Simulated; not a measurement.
A series of calculations on BAs

Part 1: Relaxation

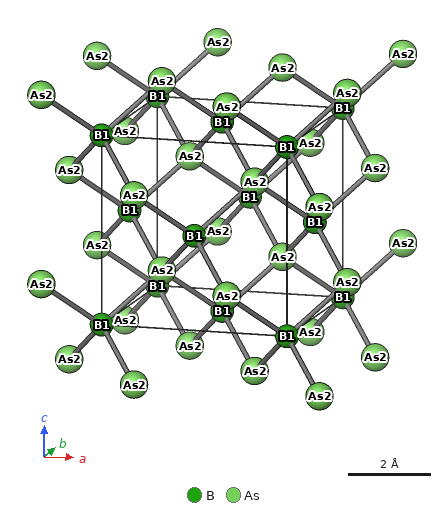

A crystal of BAs (set up in F-43m), before the relaxation. Style: ball-and-stick. Shown: the conventional cell (4 times the calculation's cell), slightly off an axis. Lengths and directions refer to the drawn axes.

Level of theory: DFT PBE, scalar-relativistic, plane waves, PAW.

Input
```yaml
crystal:
  lattice:
    - [0.0, 2.3885, 2.3885]
    - [2.3885, 0.0, 2.3885]
    - [2.3885, 2.3885, 0.0]
  atoms:
    - { symbol: B, position: [0.0, 0.0, 0.0] }
    - { symbol: As, position: [0.75, 0.75, 0.75] }
basis:
  ecutwfc: 420
kpoints:
  mp_grid: { grid: [10, 10, 10] }
hamiltonian:
  xc: pbe
scf:
  occupations: { method: gaussian, width: 0.02 }
output:
  forces: true
  stress: true
  eigenvalues: true
relax:
  adjacent_minimum: "off"
  f_tol: 0.005
  max_steps: 80
  cell: { stress_tol: 0.05 }
```

Launched with:
```bash
dft run input.yaml --threads 1 --pin off --max-ram 2560MiB --backend cpu --events-out ev --progress --plain --runs-dir out
```

What does the optimiser find from here?

After 2 accepted moves (3 points after the start) the energy has fallen by 2.4 meV per atom. All forces vanish by symmetry, so only the cell relaxes. The pressure goes from 2.77 to 0.04 GPa. At 1 point the geometry stayed and the basis and grid were re-selected for the new cell (energy shift of 0.2 meV per atom at most each time). The atoms keep their places relative to the cell (all moves are under 0.005 Å). The volume changes by +2.0 %, with a = b = c 4.777 → 4.809 Å (+0.7 %). Near-neighbour distances that change, for instance: B1–As2 2.069 → 2.082 Å. The space group stays F-43m (No. 216). The run took 13 s on 1 thread of Arm Neoverse N1 (shared host), peak memory 0.3 GiB.

Part 2: Relaxation

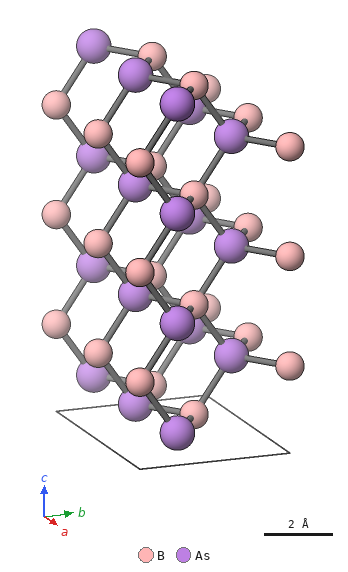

Starting structure of a slab of composition BAs (cut from the F-43m phase). The picture is a ball-and-stick view of the 2 × 1 repeat of the cell, outlined in the plane, without the vacuum, seen slightly off an axis.

Case: (1 1 0) slab, atoms relaxed. The slab is the (1 1 0) face of BAs.

Computed with DFT PBE, scalar-relativistic, plane waves, PAW.

Input file:
```yaml
crystal:
  lattice:
    - [3.4003508765, 0.0, 0.0]
    - [0.0, 4.8088223264, 0.0]
    - [0.0, 0.0, 25.2010526296]
  atoms:
    - { symbol: B, position: [0.5, 0.5, 0.2976066163] }
    - { symbol: As, position: [0.0, 0.25, 0.2976066163] }
    - { symbol: B, position: [0.0, 0.0, 0.3650710775] }
    - { symbol: As, position: [0.5, 0.75, 0.3650710775] }
    - { symbol: B, position: [0.5, 0.5, 0.4325355388] }
    - { symbol: As, position: [0.0, 0.25, 0.4325355388] }
    - { symbol: B, position: [0.0, 0.0, 0.5] }
    - { symbol: As, position: [0.5, 0.75, 0.5] }
    - { symbol: B, position: [0.5, 0.5, 0.5674644612] }
    - { symbol: As, position: [0.0, 0.25, 0.5674644612] }
    - { symbol: B, position: [0.0, 0.0, 0.6349289225] }
    - { symbol: As, position: [0.5, 0.75, 0.6349289225] }
    - { symbol: B, position: [0.5, 0.5, 0.7023933837] }
    - { symbol: As, position: [0.0, 0.25, 0.7023933837] }
basis:
  ecutwfc: 420
kpoints:
  mp_grid: { grid: [8, 6, 1] }
hamiltonian:
  xc: pbe
scf:
  occupations: { method: gaussian, width: 0.05 }
output:
  forces: true
  eigenvalues: true
  write_density: true
  write_potential: true
  elf: true
  volumetric_format: npy
relax:
  adjacent_minimum: "off"
  f_tol: 0.02
  max_steps: 60
efield:
  axis: 3
  dipole_correction: true
  ramp_width: 0.04
```

Command:
```bash
dft run input.yaml --threads 1 --pin off --max-ram 2560MiB --backend cpu --events-out ev --progress --plain --runs-dir out
```

> Where does the relaxation end?

The largest moves relative to the layer's centre, 0.45 Å, are those of B1 and B13. B1 goes at 32° to the normal (+c side). By element the largest moves are B 0.45 Å, As 0.18 Å. The lattice vectors keep their values. Near-neighbour distances that change, for instance: As2–B3 2.082 → 2.163 Å, As12–B13 2.082 → 2.009 Å, B13–As14 2.082 → 2.048 Å, As4–B5 2.082 → 2.111 Å. Bond angles that change, for instance: B1–As2–B3 109.5° → 91.1°, B1–As4–B5 109.5° → 95.2°, As2–B1–As4 109.5° → 123.1°. The energy falls by 1.711 eV per cell of the calculation in 5 geometry steps. Largest force component: 2.3 eV/Å at the start, 0.0044 eV/Å at the end.

History of the run:

| step | E − E(0), meV/atom | largest force component, eV/Å |
| --- | --- | --- |
| 0 | 0.00 | 2.2684 |
| 1 | -86.04 | 1.5121 |
| 2 | -120.22 | 0.3858 |
| 3 | -121.74 | 0.1555 |
| 4 | -122.20 | 0.0377 |
| 5 | -122.21 | 0.0044 |

The end point in the same view:

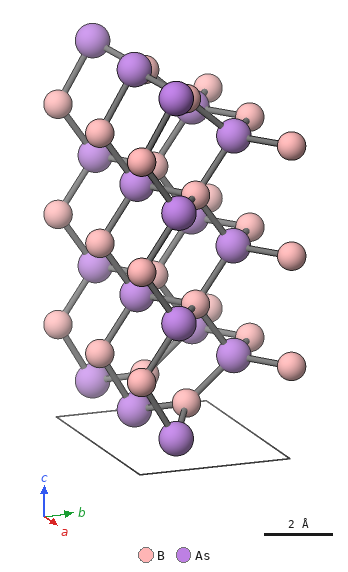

Part 3: A change

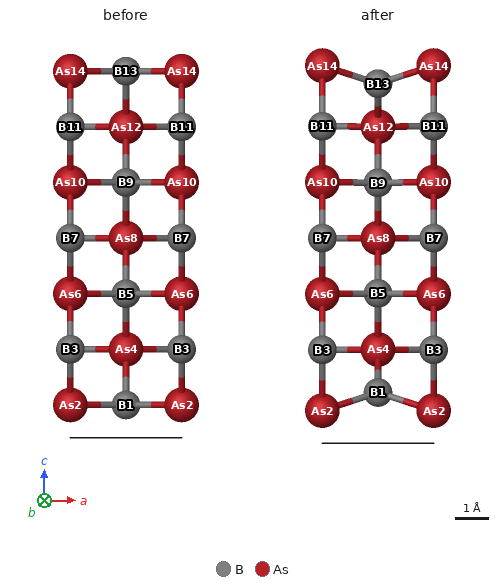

Left: a (1 1 0) slab of BAs as cut from the relaxed bulk. Right: the same structure after one change, at the same scale. A ball-and-stick model of the cell of the calculation, outlined in the plane, without the vacuum, seen along the b axis.

All numbers below come from an electronic-structure code, DFT PBE, scalar-relativistic, plane waves, PAW. (plane-wave cutoff 420 eV; occupations gaussian; no spin polarisation) The k-mesh is chosen for each cell (10×10×10, 8×6×1). Smearing widths differ between the runs.

The atoms of the slab are relaxed at the bulk's in-plane cell.

How do the computed properties respond?

Answer. The surface energy (mean of the two faces) falls from 2.30 to 1.46 J/m². The top spacing, between the BAs and BAs planes, goes from 1.70 to 1.59 Å (−6.8 %), the bottom one (BAs to BAs) from 1.70 to 1.59 Å (−6.8 %). The top plane rumples by 0.55 Å. The cell doesn't change. The largest moves relative to the layer's centre, 0.45 Å, are those of B1 and B13. B1 goes at 32° to the normal (+c side). Largest moves by element: B 0.45 Å, As 0.18 Å. Near-neighbour distances before and after: As–B 2.082 → 2.009 to 2.163 Å.
